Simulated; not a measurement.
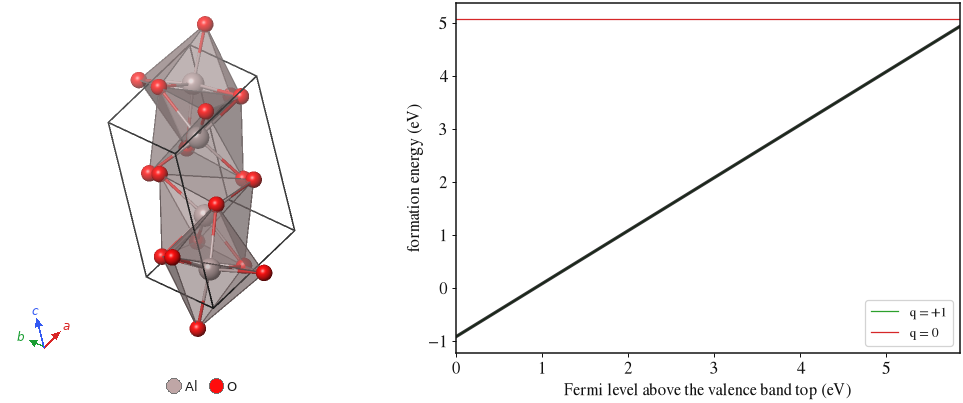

**Figure.** Formation energy of each charge state against the Fermi level for Si on Al in Al₂O₃. The thick line follows the lowest charge state; the axis spans the host's computed gap. The cell is drawn beside the plot.

Of the charges run, +1 is the lowest at every Fermi level in the gap, so no transition level between them lies inside it. Of the charges run, the lowest is +1 at the valence band top, +1 at mid-gap and +1 at the conduction band bottom, 5.85 eV higher. With the Fermi level at mid-gap the formation energy is 2.0 eV against the elements' standard states.

Method: plane-wave DFT with PAW datasets, no spin-orbit coupling: charge states of a defect in a supercell, each relaxed, energies with the Fermi level at the host's valence band top, point-charge and alignment terms added, levels over that top; states with a carrier in a band of the host get no energy and no level, and a charge is named only where none of them lies lower; host gap over the whole zone. Level: PBE.

```json
{"setting": "host atoms in supercell", "value": "40"}
{"setting": "wave cutoff", "value": "420 eV"}
{"setting": "k mesh", "value": "2×2×2"}
{"setting": "k shift", "value": "(0.5, 0.5, 0.5) (mesh steps)"}
{"setting": "xc grid", "value": "2"}
{"setting": "gaussian smearing", "value": "0.02 eV"}
{"setting": "start displacement", "value": "0 Å"}
{"setting": "electrons started on", "value": "no chosen atoms"}
{"setting": "host gap", "value": "5.852 eV"}
```

Cell as given: a = 5.181 Å, b = 5.181 Å, c = 5.181 Å, α = 55.29°, β = 55.29°, γ = 55.29°; 10 atoms.

Caveats: no random start, atoms held to the supercell's symmetry; potential alignment in doubt; small supercell.

Wall time of the runs with 40 atoms in the input: PBE single point, 1.7 s; PBE relaxation (2 runs), 20 to 62 s each. They ran on 8 threads of Arm Neoverse V1. Launch command: `dft run input.yaml --threads 8 --pin off --max-ram 16384MiB --backend cpu --events-out ev --progress --plain --runs-dir out`. This isn't a like-for-like benchmark. The machines were shared, so the times are rough. The program was a development build.
